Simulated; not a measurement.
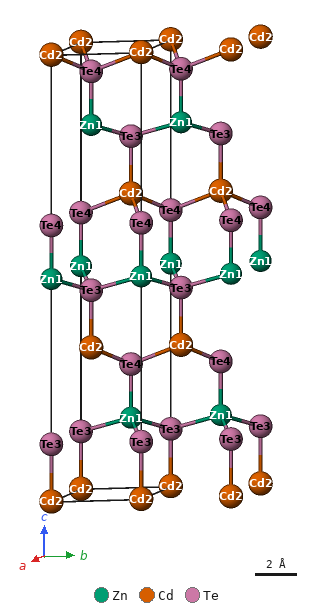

The starting point is a crystal of ZnCdTe2 (built on the database structure type) at its r2SCAN-relaxed geometry. The picture is a ball-and-stick view of the conventional cell (3 times the calculation's cell), repeated 1 × 2 × 1 with one cell outlined, seen slightly off an axis. Lengths and directions refer to the drawn axes.

Computed with DFT, PBE, plane waves, PAW. (plane-wave cutoff 420 eV; k-point mesh 6 × 6 × 6; occupations fermi dirac; smearing width 0.02 eV; no spin polarisation)

The variant: All lengths are scaled by −3.3 % (volume −9.7 %). The atoms were relaxed with r2SCAN under that strain, and this is a single point on that geometry.

The input:
```yaml
crystal:
  lattice:
    - [2.1609834926, 1.2476444012, 7.1109998249]
    - [-2.1609834926, 1.2476444012, 7.1109998249]
    - [0.0, -2.4952888024, 7.1109998249]
  atoms:
    - { symbol: Zn, position: [0.5013701947, 0.5013701947, 0.5013701947] }
    - { symbol: Cd, position: [0.9975942085, 0.9975942085, 0.9975942085] }
    - { symbol: Te, position: [0.869845229, 0.869845229, 0.869845229] }
    - { symbol: Te, position: [0.381190368, 0.381190368, 0.381190368] }
kpoints:
  mp_grid: { grid: [6, 6, 6] }
  band_path:
    path:
      - [0.0, 0.0, 0.0]
      - [-0.5, -0.5, -0.5]
      - [-0.5, -0.1871891092, -0.8128108908]
      - [-0.1871891092, 0.1871891092, -0.5]
      - [0.0, 0.0, -0.5]
      - [0.0, 0.3435945546, -0.3435945546]
      - [-0.3435945546, 0.0, -0.6564054454]
      - [-0.5, 0.0, -0.5]
    npoints: 1
hamiltonian:
  xc: pbe
scf:
  occupations: { method: fermi_dirac, width: 0.02 }
  n_extra_bands: 5
output:
  forces: true
  stress: true
  eigenvalues: true
  write_density: true
  write_potential: true
  elf: true
  volumetric_format: npy
```

Launched with:
```bash
dft run input.yaml --threads 4 --pin off --max-ram 4608MiB --backend cpu --events-out ev --progress --plain --runs-dir out
```

Q: What is the effect?

A: Near-neighbour distances before and after: Cd–Te 2.825 → 2.725 Å, Te–Zn 2.705 → 2.605 Å, Cd–Te 2.798 → 2.716 Å, Te–Zn 2.645 → 2.564 Å. The space group stays R3m (No. 160). It costs 72.9 meV per atom. Pressure: 1.2 GPa before, 6.9 GPa after. The principal stresses (compression positive) are 7.1 GPa along c and 6.7 GPa across it. The largest force is 0.031 eV/Å, on Zn1.

Drawn alike, the variant:

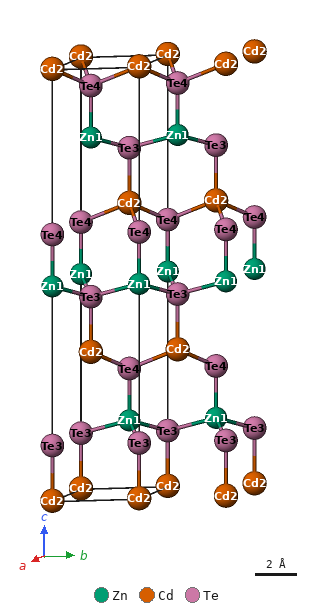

Timing: of two timed runs behind this (PBE single point; inputs of 4 atoms), the shorter needed 5.4 s of wall time and the longer 5.7 s, on 4 threads of Arm Neoverse V1. The hosts were shared, so the times are rough. The program was a development build.
